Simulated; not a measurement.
System: WC, space group Fm-3m (No. 225).

Starting cell:
```
CELL_PARAMETERS angstrom
0.00000 2.19268 2.19268
2.19268 0.00000 2.19268
2.19268 2.19268 0.00000
ATOMIC_POSITIONS crystal
W 0.00000 0.00000 0.00000
C 0.50000 0.50000 0.50000
```

Computed with an electronic-structure code: one atom of a crystal moved over a plane, all else fixed, by plane-wave density functional theory with PAW datasets, free energies less that of the undisturbed cell. Level: PBEsol, no spin polarisation.

| setting | value |
| --- | --- |
| wave cutoff | 420 eV |
| k mesh | 18×18×18 |
| occupations | Gaussian |
| smearing width | 0.15 eV |
| k shift | (0, 0, 0) (mesh steps) |
| start | as given |
| moved atom | 2 |
| direction 1 | (0.7071, 0.7071, 0) (Cartesian unit vector) |
| direction 2 | (0, 0, 1) (Cartesian unit vector) |

What does the calculation give for the map of the energy change over displacement d2 and displacement d1? The grid: displacement d2 −0.6, −0.3, 0, 0.3, 0.6 Å; displacement d1 −0.6, −0.3, 0, 0.3, 0.6 Å.

At the origin the energy is lower than all eight neighbouring grid points, so a minimum lies at or close to the given structure. The energy change is least, 0.00 eV/cell, at displacement d2 of 0 Å and displacement d1 of 0 Å, and largest, 3.06 eV/cell, at displacement d2 of −0.6 Å and displacement d1 of 0 Å (and at equivalent points).

Energy change (eV/cell); rows displacement d1 (Å), columns displacement d2 (Å):
```csv
,-0.6,-0.3,0,0.3,0.6
-0.6,2.98,1.81,1.67,1.81,2.98
-0.3,2.96,0.69,0.34,0.69,2.96
0,3.06,0.38,0.00,0.38,3.06
0.3,2.96,0.69,0.34,0.69,2.96
0.6,2.98,1.81,1.67,1.81,2.98
```

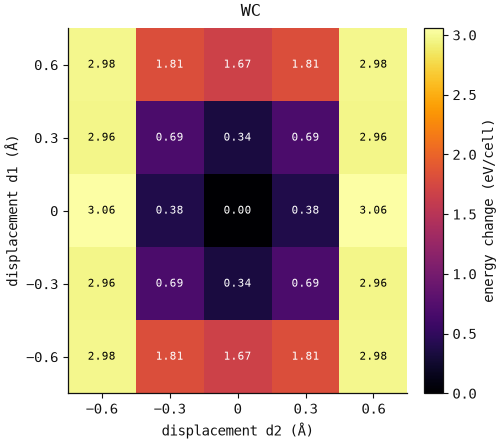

Keep in mind: atoms far too close at some points of the scan; reference crystal is not relaxed.

Timing: 9 of the runs behind this (PBEsol single point; inputs of 2 atoms) needed 3.1 to 20 s of wall time each (median 8.8 s), on one thread of AMD EPYC 9R45 (Zen 5) or Intel Xeon Platinum 8488C (Sapphire Rapids). Launch command: `dft run input.yaml --threads 1 --pin off --max-ram 2560MiB --backend cpu --events-out ev --progress --plain --runs-dir out`. The hosts were shared, so the times are rough. The program was a development build.
